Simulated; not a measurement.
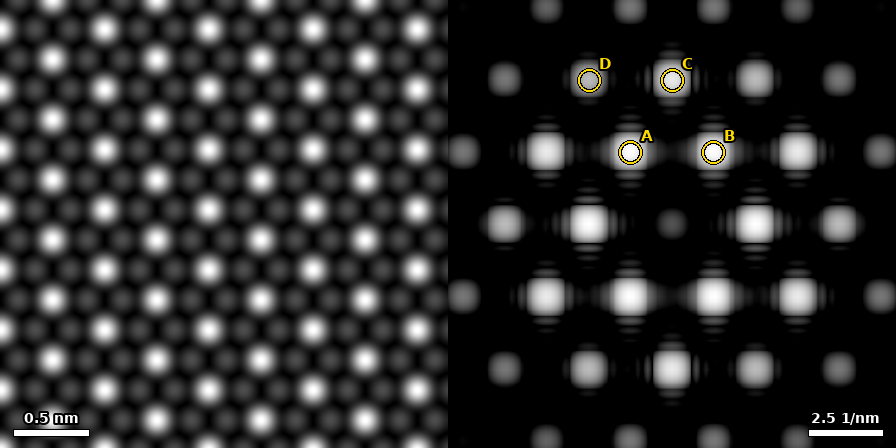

Z-contrast image of ThCu$_{2}$P$_{2}$ (P-3m1, No. 164) along [001]. The image is simulated as a sum over atoms of Z^1.7, blurred by a 1.30 Å probe (no channelling). The display is stretched by a gamma of 0.65; percentages refer to the linear signal. Atomic positions: a calculation's starting geometry.

The right panel is the modulus of the image's Fourier transform on a logarithmic scale.

a = 4.028 Å, b = 4.028 Å, c = 6.469 Å, α = 90.00°, β = 90.00°, γ = 120.00°

Index the marked spots and give their plane spacings (the zone axis points at the viewer; indices equivalent by symmetry, or all signs reversed, are as good).

A: (-1 1 0), d = 3.49 Å; B: (010), d = 3.49 Å; C: (-1 2 0), d = 2.01 Å; D: (-2 2 0), d = 1.74 Å. A and B enclose 60°, and every spot obeys the zone law hu + kv + lw = 0 for [001].

Cost: the calculation behind this (5 atoms in its input) took 5.1 s of wall time on 2 threads of Intel Xeon 6975P-C (Granite Rapids), with a peak memory of 0.58 GiB. The host was shared with other jobs. The program was a development build.
